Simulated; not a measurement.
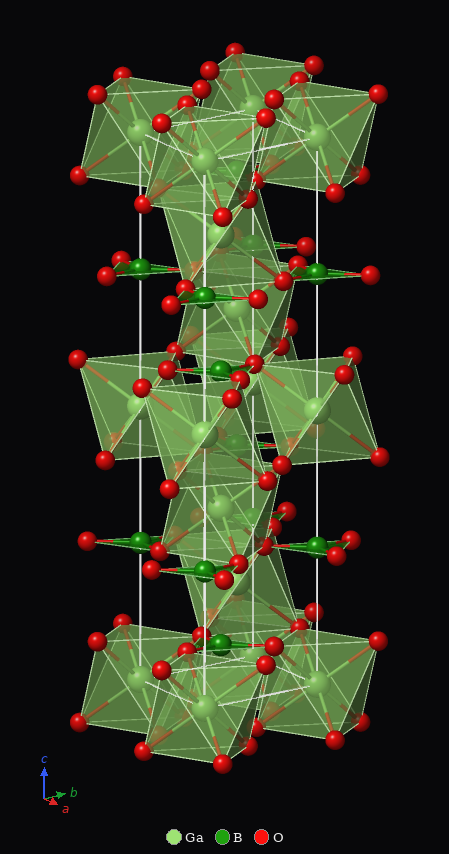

Crystal structure, polyhedral style, seen slightly off an axis. The frame is the conventional unit cell; atoms at its boundary are shown with their periodic copies. A few atoms beyond the faces are included.

Sticks join B–O up to 1.74 Å, Ga–O up to 2.44 Å (cut-off distances).

The composition is GaBO₃.

Give the coordination environment of Ga.

Answer. Each Ga has six O in an octahedral arrangement.

What are the neighbours of O?

Answer. Two Ga and one B in a distorted trigonal planar arrangement.

Describe the bonded network.

Answer. The bonds build a three-dimensional framework.

What polyhedra appear, and what do they share?

Answer. The polyhedra are BO3 triangles and GaO6 octahedra; they share corners.

The model was built from a measured structure from the Crystallography Open Database. Earlier steps of the study may have refined or changed the cell and positions. The program was used for an electronic-structure calculation on it.

Cost: the HSE06 single point behind this (10 atoms in its input) needed 48 s (wall time) on one NVIDIA H100 GPU, with 2 threads of AMD EPYC 7R13 (Zen 3). The host was shared, and the program was a development build.
